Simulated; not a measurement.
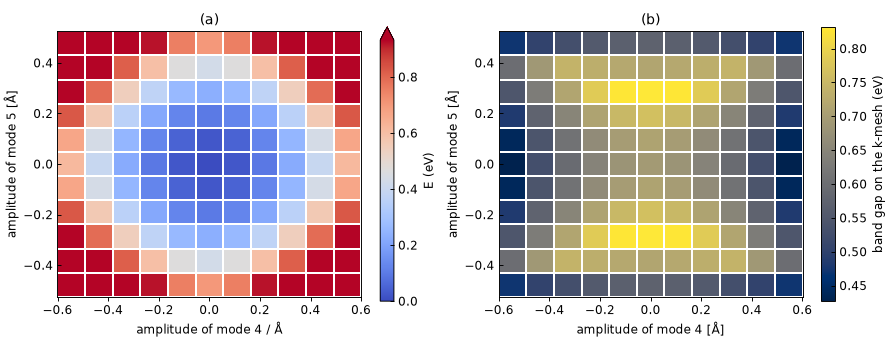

InSe (C2/m, No. 12; 8 atoms in the cell). The energy is mapped over two normal modes frozen in (zone-centre modes of the 8-atom cell of this scan, which folds in the wave vector (0, 0, 1/2) of the primitive cell). The first coordinate is: amplitude of mode 4 (41 cm⁻¹), largest displacement; the second: amplitude of mode 5 (47 cm⁻¹), largest displacement. Nothing is relaxed (the cell and all other modes fixed). The grid has 11 × 11 points; 36 points were computed and 85 follow by symmetry. Points are written as (first, second). Energies are in eV per cell, from the lowest grid point. All numbers below come from DFT PBEsol, scalar-relativistic, plane waves, PAW. Settings: cutoff 420 eV, k-mesh 8×8×4 in the order of the run's cell vectors, gaussian smearing 0.05 eV, no spin polarisation.

Panel (a) is the energy; panel (b) is the computed band gap on the k-mesh, in eV.

The picture shows one coloured cell a grid point, one colour for all values above the top of the scale.

Question: How does the band gap on the k-mesh vary over the map, and what is it at the lowest grid point?

Answer: It runs from 0.43 eV at (−0.546 Å, 0.000 Å) to 0.83 eV at (0.000 Å, −0.286 Å). At the lowest grid point, (0.000 Å, 0.000 Å), it is 0.69 eV.

```
second ↓, first →  −0.546  −0.437  −0.328  −0.218  −0.109  0.000  0.109  0.218  0.328  0.437  0.546
            0.477    0.47    0.50    0.53    0.55    0.57   0.57   0.57   0.55   0.53   0.50   0.47
            0.382    0.60    0.69    0.74    0.73    0.72   0.72   0.72   0.73   0.74   0.69   0.60
            0.286    0.55    0.63    0.71    0.79    0.83   0.83   0.83   0.79   0.71   0.63   0.55
            0.191    0.48    0.58    0.65    0.71    0.75   0.77   0.75   0.71   0.65   0.58   0.48
            0.095    0.44    0.54    0.61    0.66    0.70   0.71   0.70   0.66   0.61   0.54   0.44
            0.000    0.43    0.53    0.59    0.65    0.68   0.69   0.68   0.65   0.59   0.53   0.43
           −0.095    0.44    0.54    0.61    0.66    0.70   0.71   0.70   0.66   0.61   0.54   0.44
           −0.191    0.48    0.58    0.65    0.71    0.75   0.77   0.75   0.71   0.65   0.58   0.48
           −0.286    0.55    0.63    0.71    0.79    0.83   0.83   0.83   0.79   0.71   0.63   0.55
           −0.382    0.60    0.69    0.74    0.73    0.72   0.72   0.72   0.73   0.74   0.69   0.60
           −0.477    0.47    0.50    0.53    0.55    0.57   0.57   0.57   0.55   0.53   0.50   0.47
```

PAW datasets: the set soft_1.

Timing: the run behind this (8 atoms in its input) took 14 min on 4 threads of Arm Neoverse V2. Launch command: `dft run input.yaml --threads 4 --pin off --max-ram 8192MiB --backend cpu --events-out ev --progress --plain --runs-dir out`. The host was shared, and the program was a development build.
